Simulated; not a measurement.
# CdCu2GeSe4 (I-42m): further runs

Aim: see how the results for CdCu2GeSe4 move with the level of theory and the settings. Levels: PBEsol, LDA. Tasks: band structure.

Everything below comes from runs of the program. Logs are shortened: lines on timing, memory, paths and dates and some standing lists are left out, and cuts for length are marked.

**What was measured.**

From “Specific features of band structure and optical anisotropy of Cu2CdGeSe4 quaternary compounds”, 2013, arxiv:1311.6753, for a bulk crystal of CdCu2GeSe4 at 300 K: band gap 1.2 eV (direct).

The results are compared with them further down.

## (1) The structure

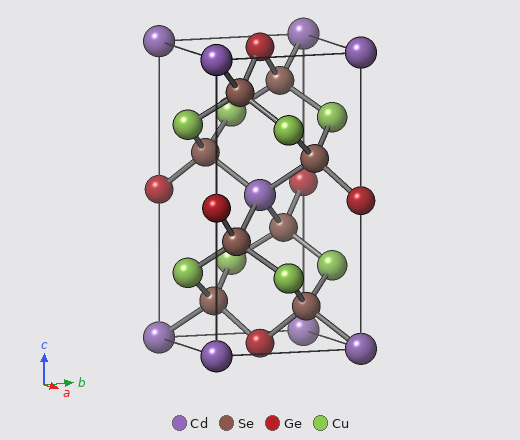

The structure, seen slightly off an axis (cadmium purple, selenium brown, germanium red, copper green).

## (2) Band structure, PBEsol

Contents of input.yaml:

```yaml
crystal:
  lattice:
    - [-2.8741, 2.8741, 5.52665]
    - [2.8741, -2.8741, 5.52665]
    - [2.8741, 2.8741, -5.52665]
  atoms:
    - { symbol: Cd, position: [0.0, 0.0, 0.0] }
    - { symbol: Se, position: [0.1368, 0.5958, 0.0] }
    - { symbol: Se, position: [0.8632, 0.8632, 0.459] }
    - { symbol: Se, position: [0.5958, 0.1368, 0.0] }
    - { symbol: Se, position: [0.4042, 0.4042, 0.541] }
    - { symbol: Ge, position: [0.5, 0.5, 0.0] }
    - { symbol: Cu, position: [0.75, 0.25, 0.5] }
    - { symbol: Cu, position: [0.25, 0.75, 0.5] }
kpoints:
  mp_grid: { grid: [7, 7, 7] }
  band_path:
    path:
      - [0.0, 0.0, 0.0]
      - [0.0, 0.0, 0.5]
      - [-0.1352227706, 0.1352227706, 0.5]
      - [-0.3176113853, 0.3176113853, 0.3176113853]
      - [0.0, 0.0, 0.0]
      - [0.5, 0.5, -0.5]
      - [0.3176113853, 0.6823886147, -0.3176113853]
      - [0.0, 0.5, 0.0]
    npoints: 8
scf:
  occupations: { method: fermi_dirac, width: 0.05 }
hamiltonian:
  xc: pbesol
  pseudopotentials: { kind: all_electron, lapw: { basis_error: 0.002 } }
output:
  forces: true
  stress: true
  eigenvalues: true
```

Potentials or basis: all-electron LAPW, scalar-relativistic.

Launch:

```bash
dft run input.yaml --threads 4 --pin off --max-ram 12288MiB --backend cpu --events-out ev --progress --plain --runs-dir out
```

Log:

```text
Warning: RAYON_NUM_THREADS=4 ignored (pool sized by the plan → 4); use --threads N
LAPW: plane waves up to 8.955 Å⁻¹, error target 2.0e-3 eV per atom; small_component_spin mean_spin; Cu in spheres of 1.233 Å, 19 of its electrons in bands, Dirac shells []; Ge in spheres of 1.203 Å, 22 of its electrons in bands, Dirac shells []; Se in spheres of 1.177 Å, 24 of its electrons in bands, Dirac shells []; Cd in spheres of 1.262 Å, 30 of its electrons in bands, Dirac shells [] (how accurate: hamiltonian.pseudopotentials.lapw.basis_error, Limitations)
Engine: dft, x86_64-unknown-linux-gnu
Pseudopotentials: kind: all_electron
Pseudopotential: Cd, LAPW, valence charge 30, lapw/all_electron/scalar/gaussian/Cd, Koelling and Harmon's equation, gaussian nucleus
Pseudopotential: Se, LAPW, valence charge 24, lapw/all_electron/scalar/gaussian/Se, Koelling and Harmon's equation, gaussian nucleus
Pseudopotential: Ge, LAPW, valence charge 22, lapw/all_electron/scalar/gaussian/Ge, Koelling and Harmon's equation, gaussian nucleus
Pseudopotential: Cu, LAPW, valence charge 19, lapw/all_electron/scalar/gaussian/Cu, Koelling and Harmon's equation, gaussian nucleus
Functional definition: PBEsol
  exchange = pbesol_x
  correlation = pbesol_c
Crystal: 8 atoms, lattice volume = 182.610 Å³
Basis set: ecut = 305.5213947542179 eV, 2195 PW (Γ), FFT grids on a1+a3, a2+a3, a3, exchange–correlation at level 2
Bands: 112, of which v1, the nominal top of the filled ones, is band 93 counted from 1 (92 counted from 0)
Symmetry: 8 space group operations
Space group: I-42m (ITA 121), of the structure as read, at distance tolerance 5.7e-5 Å
k-points: 40 of 343 (time reversal used)
Non-local potential: Cd, projectors of the file, none
Non-local potential: Se, projectors of the file, none
Non-local potential: Ge, projectors of the file, none
Non-local potential: Cu, projectors of the file, none
Initial density: superposition of atomic densities (chi_scale 0.1, normalization cell, long waves kept (reshape's long-wave potential 0.04 eV rms))
Initial wavefunctions: plane waves of lowest kinetic energy (no species holds an atomic orbital)
Functional: x = pbesol(κ = 0.804, μ = 0.12345679012345678), c = pbesol(β = 0.046)
iter 1 solved again at ethr=1.66e-3 eV; its pass at ethr=1.00e-1 eV (dr2=3.09e0 eV) is discarded
SCF iter   1: F=—  HF=-563563.296107 eV  |F-HF|=—  |Δ(HF+E_count)|=         —  Δρ=3.37e-2  dr2=3.09e0  ethr=1.66e-3  ⟨swp⟩=2.0  Hψ=27384  notcnv=0
preconditioner: auto → Resta (q_TF=auto, 2.737 Å⁻¹)  ε∞=4.1  [insulator: Δε(μ)=0.121 eV  Ē_g=13.346 eV  σ=0.050 eV  W_gap=0.51  n_scr=60 (ndim 8)  ℏωp=23.3 eV  f_vac=0.193  D(μ)=0.49/eV (n_scr^D=0)  ε∞_Penn≈4.1]
SCF iter   2: F=—  HF=-563566.703830 eV  |F-HF|=—  |Δ(HF+E_count)|=    3.41e0  Δρ=2.57e-2  dr2=3.10e0  ethr=1.66e-3  ⟨swp⟩=3.0  Hψ=14350  notcnv=0
SCF iter   3: F=—  HF=-563562.220328 eV  |F-HF|=—  |Δ(HF+E_count)|=    4.48e0  Δρ=1.68e-2  dr2=1.26e0  ethr=1.66e-3  ⟨swp⟩=2.3  Hψ=12763  notcnv=0
SCF iter   4: F=—  HF=-563561.690336 eV  |F-HF|=—  |Δ(HF+E_count)|=   5.30e-1  Δρ=1.16e-2  dr2=5.10e-1  ethr=6.77e-4  ⟨swp⟩=3.0  Hψ=13668  notcnv=0
SCF iter   5: F=—  HF=-563561.482831 eV  |F-HF|=—  |Δ(HF+E_count)|=   2.08e-1  Δρ=5.44e-3  dr2=9.80e-2  ethr=2.74e-4  ⟨swp⟩=2.0  Hψ=12972  notcnv=0
iter 6 solved again at ethr=4.47e-6 eV; its pass at ethr=5.27e-5 eV (dr2=8.31e-3 eV) is discarded
SCF iter   6: F=—  HF=-563561.420820 eV  |F-HF|=—  |Δ(HF+E_count)|=         —  Δρ=1.50e-3  dr2=8.30e-3  ethr=4.47e-6  ⟨swp⟩=2.0  Hψ=21674  notcnv=0
the basis was enlarged: its passes take 257.7 KiB over the memory plan, 4 of 4 planned eigensolver slots
SCF iter   7: F=—  HF=-563561.414792 eV  |F-HF|=—  |Δ(HF+E_count)|=   6.03e-3  Δρ=3.18e-4  dr2=2.97e-4  ethr=4.46e-6  ⟨swp⟩=2.7  Hψ=12451  notcnv=0
SCF iter   8: F=—  HF=-563561.414898 eV  |F-HF|=—  |Δ(HF+E_count)|=   1.07e-4  Δρ=1.32e-4  dr2=4.13e-5  ethr=1.60e-7  ⟨swp⟩=3.0  Hψ=12793  notcnv=0
SCF iter   9: F=—  HF=-563561.414955 eV  |F-HF|=—  |Δ(HF+E_count)|=   5.71e-5  Δρ=4.28e-5  dr2=5.50e-6  ethr=2.22e-8  ⟨swp⟩=3.0  Hψ=13118  notcnv=0
SCF iter  10: F=—  HF=-563561.414953 eV  |F-HF|=—  |Δ(HF+E_count)|=   2.16e-6  Δρ=2.05e-5  dr2=1.23e-6  ethr=2.96e-9  ⟨swp⟩=3.0  Hψ=12934  notcnv=0
SCF iter  11: F=—  HF=-563561.414954 eV  |F-HF|=—  |Δ(HF+E_count)|=   4.94e-7  Δρ=6.60e-6  dr2=1.27e-7  ethr=6.59e-10  ⟨swp⟩=3.0  Hψ=13038  notcnv=0
SCF iter  12: F=-563561.414954 eV  HF=-563561.414954 eV  |F-HF|=8.03e-9  |Δ(HF+E_count)|=   8.13e-8  Δρ=2.91e-6  dr2=2.20e-8  ethr=6.83e-11  ⟨swp⟩=3.0  Hψ=12898  notcnv=0
SCF 1 converged in 12 iterations: F = -563561.414954 eV  dr2 = 2.20e-8
NSCF: frozen V_eff on 57 k-points
SCF converged after 12 iterations
Free energy (F): -563561.414954 eV
Harris-Foulkes:  -563561.414954 eV  (|F-HF|=8.03e-9)
Internal energy: -563561.413687 eV  (E = F + TS)
E sigma→0 (E₀):  -563561.414321 eV
Entropy (-TS):   -0.001267 eV (-0.158 meV/atom)
Fermi energy:    9.613358 eV
--- Per-component energies (eV) ---
  E_band       = -12690.854471
  E_kinetic    = 579750.152565
  E_xc         = -19274.778239
  E_electrostatic = -1124036.788013  (all electrons and nuclei)
  E_smearing   = -0.001267  (= −TS)
  E_closure    = 0.000000  (closes the sum)
  E_atoms      = -563528.776938  (free atoms, spherical and without spin; not in F)
  Σ components = -563561.414954   (vs F -563561.414954, Δ=0.00e0)
  Basis errors (estimates in eV, not in F): energy 8.5e-4 per atom: plane waves 7.5e-4 (4.5e-4 summed), levels above the bands 1.0e-84, relativity 4.0e-8, radial functions 1.0e-4, core shells 1.1e-7; eigenvalues (radial functions only) 3.7e-6; not estimated: angular momenta, meshes, grids; target (lapw.basis_error) 2.0e-3; muffin-tin radii Cu 1.233 Å, Ge 1.203 Å, Se 1.177 Å, Cd 1.262 Å
--- Forces (eV/Å), atoms counted from 1 ---
  atom   1  Cd     0.00000000    -0.00000000     0.00000000
  atom   2  Se     0.20024909    -0.20024909    -0.37567569
  atom   3  Se     0.20024909     0.20024909     0.37567569
  atom   4  Se    -0.20024909     0.20024909    -0.37567569
  atom   5  Se    -0.20024909    -0.20024909     0.37567569
  atom   6  Ge     0.00000000     0.00000000    -0.00000000
  atom   7  Cu    -0.00000000    -0.00000000    -0.00000000
  atom   8  Cu    -0.00000000     0.00000000    -0.00000000
  max |Σ_I F_I| component: 7.29e-17 eV/Å
--- Stress (GPa, compression-positive) ---
       -0.417979       0.000000       0.000000
        0.000000      -0.417979      -0.000000
        0.000000      -0.000000      -0.089078
  P = ⅓ Tr σ = -0.3083 GPa (-3.083 kbar)
--- Band table (eV; the first three rows and the last of 40) ---
  k-point 0: bands = ["-380.4936", "-380.4848", "-380.4848", "-380.4680", "-380.4662", "-198.3403", "-198.3403", "-198.3403", "-198.3403", "-154.6585", "-138.0880", "-138.0880", "-138.0880", "-138.0880", "-137.9772", "-137.9772", "-137.9772", "-137.9772", "-137.9493", "-137.9493", "-137.9493", "-137.9493", "-101.9705", "-101.9705", "-101.9688", "-101.9236", "-101.9236", "-92.9478", "-59.4972", "-59.4972", "-59.4971", "-59.4971", "-59.4340", "-59.4340", "-54.0737", "-54.0338", "-54.0338", "-38.5070", "-38.5070", "-38.5067", "-38.5067", "-38.4797", "-38.4797", "-38.4793", "-38.4793", "-38.4594", "-38.4593", "-38.4593", "-38.4593", "-38.3732", "-38.3732", "-38.3732", "-38.3732", "-38.3730", "-38.3729", "-38.3727", "-38.3727", "-15.9560", "-15.9560", "-15.9468", "-15.9230", "-15.9187", "-5.1487", "-3.6970", "-3.6793", "-3.6793", "0.5241", "0.9386", "0.9599", "0.9599", "1.0017", "1.1201", "4.3427", "4.4389", "4.6715", "4.9580", "4.9580", "5.6840", "6.0966", "6.0966", "6.2707", "6.8621", "6.8621", "7.4846", "7.5301", "7.5562", "7.5562", "7.5866", "7.8135", "7.8677", "9.3823", "9.5109", "9.5221", "9.5221", "11.2397", "12.3561", "12.4872", "13.0111", "13.0111", "14.0964", "14.3132", "14.3132", "16.0152", "16.4371", "16.4371", "16.6064", "16.7063", "18.7915", "18.8749", "19.3041", "19.3114", "19.8624"]
  k-point 1: bands = ["-380.4936", "-380.4848", "-380.4848", "-380.4680", "-380.4662", "-198.3403", "-198.3403", "-198.3403", "-198.3403", "-154.6585", "-138.0880", "-138.0880", "-138.0880", "-138.0880", "-137.9772", "-137.9772", "-137.9772", "-137.9772", "-137.9493", "-137.9493", "-137.9493", "-137.9493", "-101.9705", "-101.9705", "-101.9688", "-101.9236", "-101.9236", "-92.9478", "-59.4972", "-59.4972", "-59.4971", "-59.4971", "-59.4340", "-59.4340", "-54.0737", "-54.0338", "-54.0338", "-38.5070", "-38.5070", "-38.5067", "-38.5067", "-38.4797", "-38.4797", "-38.4793", "-38.4793", "-38.4594", "-38.4593", "-38.4593", "-38.4592", "-38.3732", "-38.3732", "-38.3732", "-38.3732", "-38.3730", "-38.3729", "-38.3728", "-38.3727", "-15.9560", "-15.9560", "-15.9468", "-15.9230", "-15.9187", "-5.0727", "-3.7615", "-3.7218", "-3.6904", "0.5036", "0.9294", "0.9566", "0.9595", "1.0090", "1.2115", "4.2251", "4.3317", "4.6705", "5.0032", "5.2940", "5.7394", "5.9322", "6.1258", "6.2886", "6.4394", "6.7884", "7.5168", "7.5184", "7.5814", "7.6413", "7.7582", "7.8888", "8.1391", "8.5955", "9.1826", "9.4618", "10.3466", "11.6694", "12.1491", "12.9260", "12.9492", "13.1941", "14.3608", "14.4081", "14.4944", "15.3230", "16.2576", "16.3217", "17.1907", "17.7379", "17.7792", "18.4271", "18.4563", "19.0567", "19.2233"]
  k-point 2: bands = ["-380.4936", "-380.4848", "-380.4848", "-380.4680", "-380.4662", "-198.3403", "-198.3403", "-198.3403", "-198.3403", "-154.6585", "-138.0880", "-138.0880", "-138.0880", "-138.0880", "-137.9772", "-137.9772", "-137.9772", "-137.9772", "-137.9493", "-137.9493", "-137.9493", "-137.9493", "-101.9705", "-101.9705", "-101.9688", "-101.9236", "-101.9236", "-92.9478", "-59.4972", "-59.4972", "-59.4971", "-59.4971", "-59.4340", "-59.4340", "-54.0737", "-54.0338", "-54.0338", "-38.5070", "-38.5069", "-38.5067", "-38.5067", "-38.4797", "-38.4797", "-38.4794", "-38.4793", "-38.4594", "-38.4594", "-38.4594", "-38.4592", "-38.3733", "-38.3732", "-38.3732", "-38.3731", "-38.3729", "-38.3729", "-38.3728", "-38.3728", "-15.9560", "-15.9560", "-15.9468", "-15.9230", "-15.9186", "-4.8836", "-3.8883", "-3.8139", "-3.7393", "0.5300", "0.9474", "0.9529", "0.9628", "1.0215", "1.2575", "3.9183", "4.0082", "4.7116", "5.3647", "5.4498", "5.7359", "5.8862", "6.1535", "6.2193", "6.5779", "6.6810", "7.4732", "7.5253", "7.6745", "7.7353", "7.9620", "8.1002", "8.2379", "8.5300", "8.7182", "9.2783", "10.6827", "11.7594", "12.5887", "12.6068", "13.2212", "13.7716", "14.4675", "14.7639", "14.7649", "15.3049", "15.6618", "16.3223", "16.7708", "17.6010", "17.6348", "17.9468", "18.1205", "18.1224", "18.2951"]
  k-point 39: bands = ["-380.4936", "-380.4848", "-380.4848", "-380.4680", "-380.4662", "-198.3403", "-198.3403", "-198.3403", "-198.3403", "-154.6585", "-138.0880", "-138.0880", "-138.0880", "-138.0880", "-137.9772", "-137.9772", "-137.9772", "-137.9772", "-137.9493", "-137.9493", "-137.9493", "-137.9493", "-101.9705", "-101.9705", "-101.9688", "-101.9236", "-101.9236", "-92.9478", "-59.4972", "-59.4972", "-59.4971", "-59.4971", "-59.4340", "-59.4340", "-54.0737", "-54.0338", "-54.0338", "-38.5073", "-38.5067", "-38.5067", "-38.5067", "-38.4798", "-38.4796", "-38.4793", "-38.4793", "-38.4594", "-38.4593", "-38.4593", "-38.4592", "-38.3733", "-38.3732", "-38.3732", "-38.3731", "-38.3730", "-38.3729", "-38.3727", "-38.3727", "-15.9560", "-15.9560", "-15.9468", "-15.9230", "-15.9187", "-4.7384", "-4.2551", "-3.7364", "-3.6870", "0.6686", "0.8796", "0.9401", "0.9658", "0.9945", "1.2853", "4.3759", "4.4249", "4.6976", "5.1642", "5.2251", "5.9854", "6.0335", "6.1101", "6.2066", "7.0332", "7.0697", "7.1804", "7.4902", "7.5552", "7.7135", "7.8057", "7.8100", "8.1874", "8.2160", "8.6538", "8.8866", "11.0066", "11.6002", "11.7274", "12.0160", "12.0428", "13.4594", "13.7470", "13.8723", "14.9708", "15.3117", "16.0297", "16.8283", "17.4385", "17.6039", "18.3522", "18.3735", "18.8546", "19.1010", "19.6996"]
```

Run time: 2.9 min. Hardware: 4 threads of Intel Xeon Platinum 8259CL at 2.50GHz (Skylake/Cascade Lake), shared host; peak memory 1.8 GiB.

What came out:

```yaml
Free_energy: -563561.4150 eV
Pressure: -0.3 GPa
Largest_force: 0.470 eV/Å
Band_gap_along_the_path: none (metal or under the smearing width)
```

Forces on the atoms (eV/Å):
```
Cd   0.000  0.000  0.000
Se   0.200 -0.200 -0.376
Se   0.200  0.200  0.376
Se  -0.200  0.200 -0.376
Se  -0.200 -0.200  0.376
Ge   0.000  0.000  0.000
Cu   0.000  0.000  0.000
Cu   0.000  0.000  0.000
```

Levels at the corners of the path, in eV from the Fermi level:
| point | band 89 | band 90 | band 91 | band 92 | band 93 | band 94 | band 95 | band 96 | band 97 | band 98 |
| --- | --- | --- | --- | --- | --- | --- | --- | --- | --- | --- |
| Γ | -1.80 | -1.75 | -0.23 | -0.10 | -0.09 | -0.09 | 1.63 | 2.74 | 2.87 | 3.40 |
| X | -1.51 | -1.27 | -0.66 | -0.47 | -0.42 | 0.36 | 1.85 | 2.15 | 3.78 | 4.18 |
| Y | -1.36 | -1.31 | -0.95 | -0.72 | -0.54 | 0.77 | 2.27 | 2.34 | 3.59 | 3.67 |
| S | -1.54 | -1.44 | -1.40 | -0.99 | -0.58 | 1.45 | 2.20 | 2.83 | 2.91 | 3.58 |
| Γ | -1.80 | -1.75 | -0.23 | -0.10 | -0.09 | -0.09 | 1.63 | 2.74 | 2.87 | 3.40 |
| Z | -1.78 | -1.51 | -1.36 | -0.83 | -0.83 | 1.35 | 1.92 | 1.92 | 2.17 | 2.27 |
| S1 | -1.54 | -1.44 | -1.40 | -0.99 | -0.58 | 1.45 | 2.20 | 2.83 | 2.91 | 3.58 |
| N | -1.48 | -1.42 | -1.15 | -0.93 | -0.85 | 1.50 | 2.76 | 2.91 | 3.32 | 3.92 |

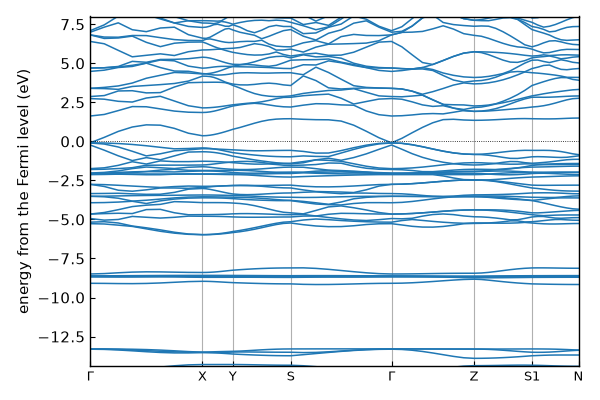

Bands along the path. Deeper bands lie below the picture.

Caveat: the run has no spin polarisation, which matters if the crystal is magnetic.

(Part 1 of 2 ends here.)
